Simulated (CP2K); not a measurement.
# Energy of GeSe along an even scaling of the cell

System: GeSe (2 atoms in the cell).
Method: Kohn-Sham DFT of a periodic cell, PBEsol, GTH-PBE with UZH-TZVP basis, no spin polarisation (CP2K 2026.2).

The 6 runs differ only in the geometry, by an even scaling of the cell at fixed fractional positions. The structure derives from a Materials Project entry.

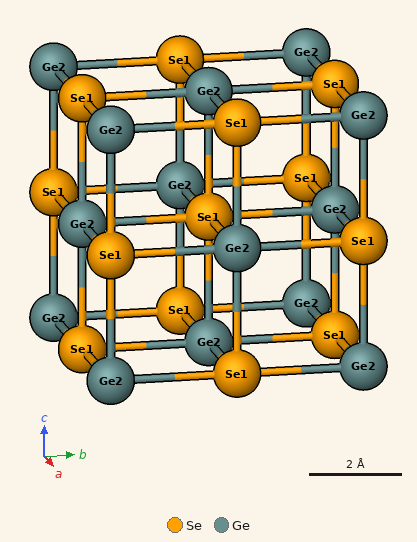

Figure 1. The structure of run 4 (ball-and-stick view of the cell 4 times as large as that of the calculation, set on its symmetry axes, seen slightly off an axis; atoms are numbered from 1 in the order of the input). An atom can appear more than once, as a periodic image.

### Input of run 4
```
&GLOBAL
  PROJECT gese_eos
  RUN_TYPE ENERGY_FORCE
  PRINT_LEVEL LOW
&END GLOBAL
&FORCE_EVAL
  METHOD QS
  STRESS_TENSOR ANALYTICAL
  &DFT
    BASIS_SET_FILE_NAME BASIS_MOLOPT_UZH
    POTENTIAL_FILE_NAME POTENTIAL_UZH
    WFN_RESTART_FILE_NAME previous-RESTART.kp
    &MGRID
      CUTOFF 450
      REL_CUTOFF 60
      NGRIDS 4
    &END MGRID
    &QS
      METHOD GPW
      EPS_DEFAULT 1.0E-9
    &END QS
    &KPOINTS
      SCHEME MONKHORST-PACK 8 8 8
      GAMMA_CENTERED T
      SYMMETRY T
      SYMMETRY_BACKEND SPGLIB
    &END KPOINTS
    &SCF
      SCF_GUESS RESTART
      EPS_SCF 1.0E-6
      MAX_SCF 100
      ADDED_MOS 10
      CHOLESKY OFF
      EPS_EIGVAL 1.0E-7
      &DIAGONALIZATION ON
        ALGORITHM STANDARD
      &END DIAGONALIZATION
      &MIXING ON
        METHOD BROYDEN_MIXING
        ALPHA 0.4
        BETA 1.5
        NBUFFER 8
      &END MIXING
      &SMEAR ON
        METHOD FERMI_DIRAC
        ELECTRONIC_TEMPERATURE [K] 116.045
      &END SMEAR
    &END SCF
    &XC
      &XC_FUNCTIONAL
        &GGA_X_PBE_SOL
        &END GGA_X_PBE_SOL
        &GGA_C_PBE_SOL
        &END GGA_C_PBE_SOL
      &END XC_FUNCTIONAL
    &END XC
    &PRINT
      &KPOINTS ON
      &END KPOINTS
      &MULLIKEN ON
      &END MULLIKEN
      &MO ON
        ENERGIES T
        OCCUPATION_NUMBERS T
        &EACH
          QS_SCF 0
        &END EACH
        ADD_LAST NUMERIC
      &END MO
    &END PRINT
  &END DFT
  &SUBSYS
    &CELL
      A 3.9980570167 0.0000000000 0.0000000000
      B 1.9990285083 3.4624189422 0.0000000000
      C 1.9990285083 1.1541396474 3.2643998845
      PERIODIC XYZ
    &END CELL
    &COORD
      SCALED
      Se  0.5000000000 0.5000000000 0.5000000000
      Ge  0.0000000000 0.0000000000 0.0000000000
    &END COORD
    &KIND Se
      BASIS_SET TZVP-MOLOPT-PBE-GTH-q6
      POTENTIAL GTH-PBE-q6
    &END KIND
    &KIND Ge
      BASIS_SET TZVP-MOLOPT-PBE-GTH-q4
      POTENTIAL GTH-PBE-q4
    &END KIND
    &PRINT
      &ATOMIC_COORDINATES ON
      &END ATOMIC_COORDINATES
      &CELL ON
      &END CELL
    &END PRINT
  &END SUBSYS
  &PRINT
    &FORCES ON
    &END FORCES
    &STRESS_TENSOR ON
    &END STRESS_TENSOR
  &END PRINT
&END FORCE_EVAL
```

Command:
```bash
OMP_NUM_THREADS=1 cp2k.psmp -i gese_eos.inp -o gese_eos.out
```

Run 5 differs from it as follows:
```diff
-      A 3.9980570167 0.0000000000 0.0000000000
-      B 1.9990285083 3.4624189422 0.0000000000
-      C 1.9990285083 1.1541396474 3.2643998845
+      A 4.0240191534 0.0000000000 0.0000000000
+      B 2.0120095766 3.4849028121 0.0000000000
+      C 2.0120095766 1.1616342707 3.2855978803
```

### Results, with one run withheld

```tsv
run	volume per atom (Å³)	free energy per atom, from the lowest run given (meV)	pressure (GPa)	gap on the mesh (eV)
1	20.822	15.89	4.55	0.50
2	21.265	5.71	2.84	0.42
3	21.708	0.00	1.31	0.35
4	22.594	0.28	−1.32	0.21
5	23.037	?	?	?
6	23.481	13.67	−3.45	0.08
```

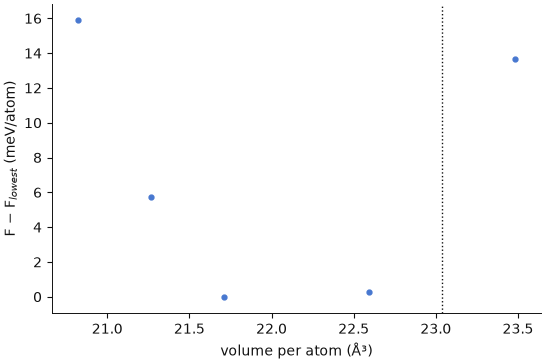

Figure 2. Free energy per atom of the runs given; the dotted line marks run 5.

Fit the runs given and predict run 5.

A cubic polynomial in V^(−2/3) (the Birch–Murnaghan form), fitted to the 5 runs given, misses them by under 0.01 meV per atom. With x = V^(−2/3) − 0.12760 Å⁻², it reads F = −1.3479 + 915.92 x + 6.3659e+05 x² + 6.431e+05 x³ (meV per atom). At run 5 it gives 5.49 meV per atom, and the run itself gives 5.50. The slope of the fit gives a pressure −dF/dV of −2.44 GPa there, and the run prints −2.44 GPa. The fit has its minimum at 22.126 Å³ per atom, where V d²F/dV² gives 65.8 GPa: the bulk modulus at this level, since symmetry fixes the shape and the positions. The gap on the mesh goes, without turning, from 0.50 eV in run 1 to 0.08 eV in run 6; run 5 has 0.14 eV. These are gaps of this functional on this mesh, which can miss the band edges; they aren't the measured gap.

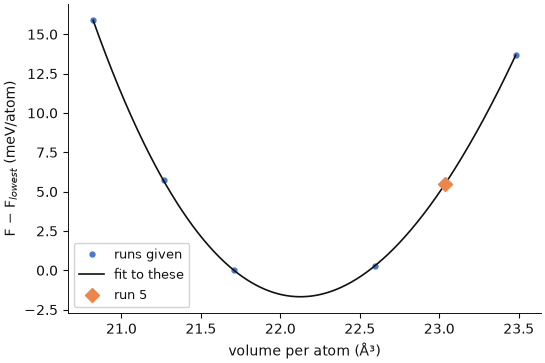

Figure 3. The fit and the withheld run.

### Some lines of the output (run 5)
```
[...]
 MO| Band gap:            0.053645 a.u.          1.459764 eV
 MO| Band gap:            0.099325 a.u.          2.702769 eV
 MO| Band gap:            0.229991 a.u.          6.258380 eV
 MO| Band gap:            0.322825 a.u.          8.784519 eV
 MO| Band gap:            0.299095 a.u.          8.138793 eV
 MO| Band gap:            0.237468 a.u.          6.461832 eV
 MO| Band gap:            0.151260 a.u.          4.115988 eV
 MO| Band gap:            0.055062 a.u.          1.498326 eV
 MO| Band gap:            0.038439 a.u.          1.045966 eV
 MO| Band gap:            0.120175 a.u.          3.270134 eV
 MO| Band gap:            0.203484 a.u.          5.537072 eV
 MO| Band gap:            0.131749 a.u.          3.585060 eV
 MO| Band gap:            0.074089 a.u.          2.016072 eV
 MO| Band gap:            0.091271 a.u.          2.483620 eV
```

Run times: 6 timed runs behind this (PBEsol single point; inputs of 2 atoms) needed 23 to 26 s of wall time each (median 24 s), on one thread of Intel Xeon Platinum 8259CL (Skylake/Cascade Lake). The hosts were shared with other jobs, which can slow a run.
